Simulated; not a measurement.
**Run report: AlCo3, single-point calculation (part 2 of 2)**

The same run, continued: AlCo3 (Pm-3m, 8 atoms in the cell); DFT r2SCAN, scalar-relativistic, plane waves, PAW, spin-polarised; cutoff 500 eV, 12×12×6 k-mesh, Gaussian smearing of 0.1 eV, collinear spins. The structure derives from a Materials Project entry. It belongs to a series of runs on one base structure; here: antiferromagnetic, doubled cell, propagation vector (0, 0, 1/2).

Geometry of the input (Å; fractional positions):
```
3.5749  0.0000  0.0000
0.0000  3.5749  0.0000
0.0000  0.0000  7.1499
Al 0.0000  0.0000  0.0000
Co 0.5000  0.5000  0.0000
Co 0.5000  0.0000  0.2500
Co 0.0000  0.5000  0.2500
Al 0.0000  0.0000  0.5000
Co 0.5000  0.5000  0.5000
Co 0.5000  0.0000  0.7500
Co 0.0000  0.5000  0.7500
```

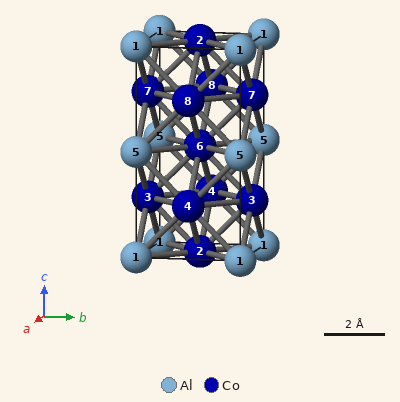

*The input geometry (ball-and-stick view of the cell of the calculation, seen slightly off an axis; atoms are numbered from 1 in the order of the input). An atom can appear more than once, as a periodic image.*

Output, continued
```
--- Per-component energies (eV) ---
  E_band       = -1795.653190
  E_kinetic    = 2777.351132
  E_local      = -20073.718198  (includes V_loc(G=0)·N_el)
  E_nonlocal   = 2769.666976
  E_hartree    = 8574.996132
  E_xc         = -1021.211916
  E_vxc        = -1445.317487  (∫ρ·V_xc dr)
  E_paw        = -10098.141928  (= ΣΔE_a)
  E_vpaw       = -3065.083401  (= ΣTr[D̂ρ^β])
  E_aug_tail   = 0.000228  (compensation charges beyond the density's cutoff)
  E_vtau       = 91.437140  (kinetic-family band-sum trace: ∫τ·v_τ [+ j·A + Jᵃ·Aᵃ] dr)
  E_ewald      = -14797.881085
  E_core_change = -1.891453  (= ΣΔE_core)
  E_smearing   = -0.030728  (= −TS)
  E_closure    = -0.000000  (closes the sum)
  Σ components = -31870.860840   (vs F -31870.860840, Δ=0.00e0)
--- Forces (eV/Å), atoms counted from 1 ---
  atom   1  Al     0.00000000     0.00000000     0.09226664
  atom   2  Co    -0.00000000     0.00000000     0.69536128
  atom   3  Co     0.00000000     0.00000000    -0.39383800
  atom   4  Co     0.00000000     0.00000000    -0.39383800
  atom   5  Al     0.00000000     0.00000000     0.09226664
  atom   6  Co    -0.00000000     0.00000000     0.69536128
  atom   7  Co     0.00000000     0.00000000    -0.39383800
  atom   8  Co     0.00000000     0.00000000    -0.39383800
  max |Σ_I F_I| component: 9.62e-5 eV/Å
--- Stress (GPa, compression-positive) ---
        0.895594       0.000000       0.000000
        0.000000       0.895594       0.000000
        0.000000       0.000000       3.542737
  P = ⅓ Tr σ = 1.7780 GPa (17.780 kbar)
--- Band table (eV; the first three rows and the last of 224) ---
  k-point 0 ↑: bands = ["-83.7276", "-83.6979", "-83.6254", "-81.2237", "-81.1143", "-81.0837", "-45.8054", "-45.8054", "-45.6827", "-45.4425", "-45.4425", "-45.3677", "-45.3443", "-45.3323", "-45.3323", "-43.1384", "-43.1384", "-43.0836", "-43.0350", "-43.0350", "-43.0017", "-42.9780", "-42.8839", "-42.8839", "5.3604", "8.0168", "8.7690", "10.5563", "11.5720", "11.7250", "12.0288", "12.1591", "12.1591", "12.7153", "12.8408", "12.8408", "13.0892", "13.3296", "13.8189", "13.8189", "13.9126", "13.9369", "13.9544", "14.2735", "14.2735", "14.8999", "15.0726", "15.1275", "15.2807", "15.2807", "15.4037", "16.4391", "16.4391", "16.6548", "16.6548", "16.6596", "16.9835", "17.0987", "17.4115", "17.9559", "21.7574", "21.7574", "21.8371", "21.8371", "22.6992", "23.2472", "23.4529", "23.8379", "24.2707", "25.4027", "27.4914", "28.4885", "28.4885", "28.4902", "30.5257", "30.5257"]
  k-point 1 ↑: bands = ["-83.7276", "-83.6979", "-83.6254", "-81.2237", "-81.1143", "-81.0837", "-45.8054", "-45.8054", "-45.6827", "-45.4425", "-45.4425", "-45.3677", "-45.3443", "-45.3323", "-45.3323", "-43.1384", "-43.1384", "-43.0835", "-43.0350", "-43.0350", "-43.0017", "-42.9781", "-42.8839", "-42.8839", "5.4495", "7.4585", "9.3783", "10.5758", "11.5393", "11.7547", "12.0346", "12.1612", "12.1612", "12.6939", "12.8361", "12.8361", "13.0670", "13.2607", "13.8287", "13.8287", "13.9314", "13.9323", "13.9786", "14.3031", "14.3031", "14.9401", "14.9976", "15.0649", "15.2135", "15.2135", "15.4037", "16.1279", "16.1279", "16.4888", "16.9835", "17.1127", "17.1435", "17.1435", "17.4164", "17.9553", "20.6797", "20.6797", "22.7084", "22.9994", "22.9994", "23.3512", "23.4632", "24.1185", "24.3375", "25.5575", "27.6165", "28.1317", "28.1317", "28.2547", "29.8665", "29.8665"]
  k-point 2 ↑: bands = ["-83.7276", "-83.6979", "-83.6254", "-81.2237", "-81.1143", "-81.0837", "-45.8054", "-45.8054", "-45.6827", "-45.4425", "-45.4425", "-45.3677", "-45.3443", "-45.3323", "-45.3323", "-43.1384", "-43.1384", "-43.0835", "-43.0350", "-43.0350", "-43.0017", "-42.9781", "-42.8839", "-42.8839", "5.7140", "6.7494", "10.1485", "10.6519", "11.4243", "11.8208", "12.0467", "12.1656", "12.1656", "12.6700", "12.8265", "12.8265", "13.0245", "13.1213", "13.8535", "13.8535", "13.9260", "13.9433", "14.0250", "14.3673", "14.3673", "14.6578", "15.0122", "15.0489", "15.0649", "15.0649", "15.4037", "15.9182", "15.9182", "16.2591", "16.9835", "17.1201", "17.4263", "17.8583", "17.8583", "17.9542", "19.6544", "19.6544", "22.7262", "23.3623", "23.4845", "24.2795", "24.2795", "24.2893", "25.2428", "25.9969", "26.9916", "26.9916", "27.7260", "27.9875", "29.2233", "29.4922"]
  k-point 111 ↓: bands = ["-83.7121", "-83.7121", "-83.6262", "-81.2224", "-81.0995", "-81.0995", "-45.8853", "-45.7148", "-45.6620", "-45.5364", "-45.3894", "-45.3894", "-45.3765", "-45.3068", "-45.3068", "-43.1455", "-43.1455", "-43.0902", "-43.0840", "-43.0018", "-43.0018", "-42.9643", "-42.9035", "-42.8529", "9.7359", "10.0027", "10.9306", "10.9306", "11.2668", "11.2668", "11.6037", "12.1477", "12.3783", "12.3783", "12.6781", "12.9444", "12.9850", "12.9850", "13.2747", "13.3205", "13.5093", "13.5093", "14.1159", "14.2285", "14.2285", "14.4782", "14.5343", "14.6604", "14.8452", "14.8452", "14.9167", "15.7362", "15.7777", "15.8522", "15.8801", "15.8801", "16.6118", "16.9111", "16.9111", "16.9859", "18.1037", "18.1037", "21.0629", "21.4369", "21.5945", "21.5945", "22.0826", "22.0826", "22.6363", "23.1516", "29.5064", "29.5811", "32.5038", "32.5038", "32.8092", "32.8092"]
--- Löwdin populations: 8 sites ---
  site symbol       q [e]    m [muB]
     0     Al      3.7211    -0.0180
     1     Co     16.5612     1.5249
     2     Co     16.5559     1.6328
     3     Co     16.5559     1.6328
     4     Al      3.7211     0.0180
     5     Co     16.5612    -1.5249
     6     Co     16.5559    -1.6328
     7     Co     16.5559    -1.6328
  spilling = 0.011220 (of n_electrons = 108.000000)
```

File populations.tsv
```
# site	symbol	l	j	q_up	q_dn
# orbitals = lowdin
# n_electrons = 108.000000
# spilling = 0.011220
0	Al	0_3S	-	0.581915	0.554877
0	Al	1_3P	-	1.269646	1.314673
1	Co	0_3S	-	0.986535	0.987278
1	Co	0_4S	-	0.384609	0.353754
1	Co	1_3P	-	2.997486	2.997283
1	Co	2_3D	-	4.674399	3.179822
2	Co	0_3S	-	0.986673	0.987128
2	Co	0_4S	-	0.385989	0.364889
2	Co	1_3P	-	2.997343	2.997214
2	Co	2_3D	-	4.724360	3.112320
3	Co	0_3S	-	0.986673	0.987128
3	Co	0_4S	-	0.385989	0.364889
3	Co	1_3P	-	2.997343	2.997214
3	Co	2_3D	-	4.724360	3.112320
4	Al	0_3S	-	0.554877	0.581915
4	Al	1_3P	-	1.314673	1.269646
5	Co	0_3S	-	0.987278	0.986535
5	Co	0_4S	-	0.353754	0.384609
5	Co	1_3P	-	2.997283	2.997486
5	Co	2_3D	-	3.179822	4.674399
6	Co	0_3S	-	0.987128	0.986673
6	Co	0_4S	-	0.364889	0.385989
6	Co	1_3P	-	2.997214	2.997343
6	Co	2_3D	-	3.112320	4.724360
7	Co	0_3S	-	0.987128	0.986673
7	Co	0_4S	-	0.364889	0.385989
7	Co	1_3P	-	2.997214	2.997343
7	Co	2_3D	-	3.112320	4.724360
```

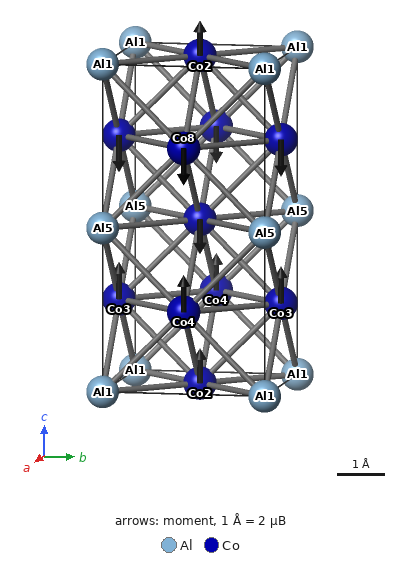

*Magnetic moments of the sites as black arrows (ball-and-stick view of the cell of the calculation, seen slightly off an axis; atoms are numbered from 1 in the order of the input); small moments hardly show. The run is collinear, so the axis drawn is arbitrary.*

Site moments: Co8 (−1.63 μB); Co4 (1.63 μB); Co7 (−1.63 μB); Co3 (1.63 μB); Co6 (−1.53 μB); Co2 (1.53 μB). They are counted near the atoms and needn't add up to the moment of the cell.

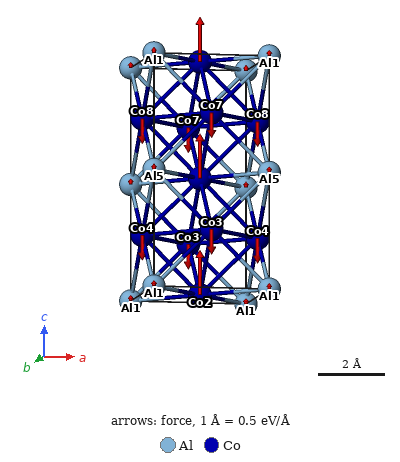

*Forces on the atoms as red arrows (ball-and-stick view of the cell of the calculation, seen at an oblique angle; atoms are numbered from 1 in the order of the input).*

The largest act on Co2, Co6 (0.70 eV/Å); Co3, Co4, Co7, Co8 (0.39 eV/Å). The geometry is not a stationary point of this energy.

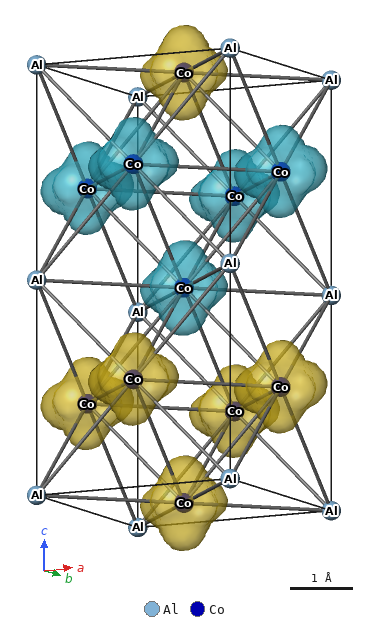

*Isosurfaces of the spin density (up minus down) at +0.3 (yellow) and −0.3 e/Å³ (cyan), seen at an oblique angle. Sticks mark near contacts. The outline is the cell set on symmetry axes of the magnetic structure.*

The cell of the calculation (8 atoms) carries 0.0 μB net. The fields are those of the smooth PAW valence density.

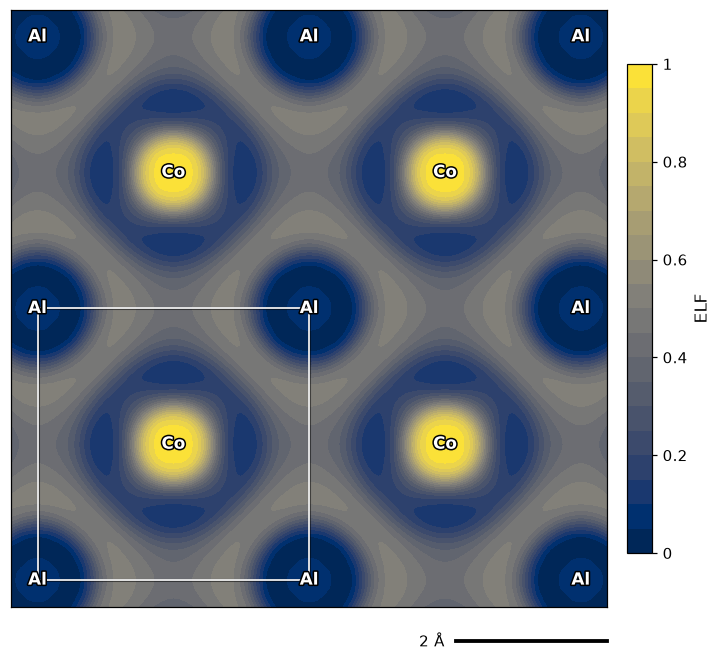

*Electron localisation function on the (001) plane of the conventional cell of the magnetic structure.*

The section cuts through Al and Co sites. The strong features right at Co lie inside the PAW spheres (semicore, d or f shells) and say nothing about bonding.

Results in brief

- outcome: converged
- space group (tolerance 0.01 Å): Pm-3m (221)
- electrons treated: 108
- free energy: −31870.8608 eV
- Fermi energy: 16.216 eV
- gap on the k-point mesh: none (metallic)
- net moment of the cell: 0.00 μB
- integrated absolute moment: 10.15 μB
- pressure: 1.78 GPa
- largest force (length of the vector): 0.695 eV/Å
- wall time: 13 min
- peak memory: 1.3 GiB

Remarks

The electronic state found may not be the lowest one. The program warns: no lower state was ruled out.

Hardware: one thread of Intel Xeon at 2.5 GHz (Skylake/Cascade Lake). The host was shared with other jobs. The program was a development build.
